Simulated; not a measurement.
```
Pd
1.0
     2.77971    0.00000    0.00000
     0.00000   -4.81460    0.00000
    -0.18357    0.00000   -9.17869
Pd
8
Direct
  0.50000 0.50000 0.00000
  0.00000 0.00000 0.00000
  0.00000 0.66667 0.75000
  0.50000 0.16667 0.75000
  0.50000 0.50000 0.50000
  0.00000 0.00000 0.50000
  0.50000 0.83333 0.25000
  0.00000 0.33333 0.25000
```

Space group C2/c; a cell that goes back to a database of computed crystals (as listed there, or changed since), not necessarily the ambient phase.

Theory: DFT PBE, scalar-relativistic, plane waves, PAW.

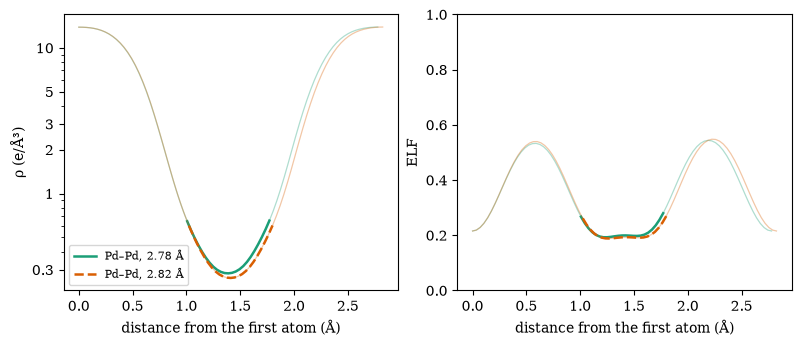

Pd. Valence pseudo-density and ELF along straight lines between neighbouring atoms. Thin, pale parts lie inside the atomic spheres.

Core electrons are frozen (PAW), and the valence fields are smoothed inside the atomic spheres.

Compare the contacts.

Pd–Pd (2.78 Å): ρ at the midpoint is about 0.28 e/Å³; the ELF is about 0.20 at the midpoint: no localised pair shows between them.
Pd–Pd (2.82 Å): ρ is about 0.26 e/Å³ halfway; the ELF is about 0.20 at the midpoint; no shared electron pair shows on this line.

Timing: the PBE relaxation behind this (4 atoms in its input) needed 3.3 min (wall time) on one thread of Arm Neoverse V2, with a peak memory of 1.6 GiB. Launch command: `dft run input.yaml --threads 1 --pin off --max-ram 2560MiB --backend cpu --events-out ev --progress --plain --runs-dir out`. The host was shared, so the time is rough. The program was a development build.
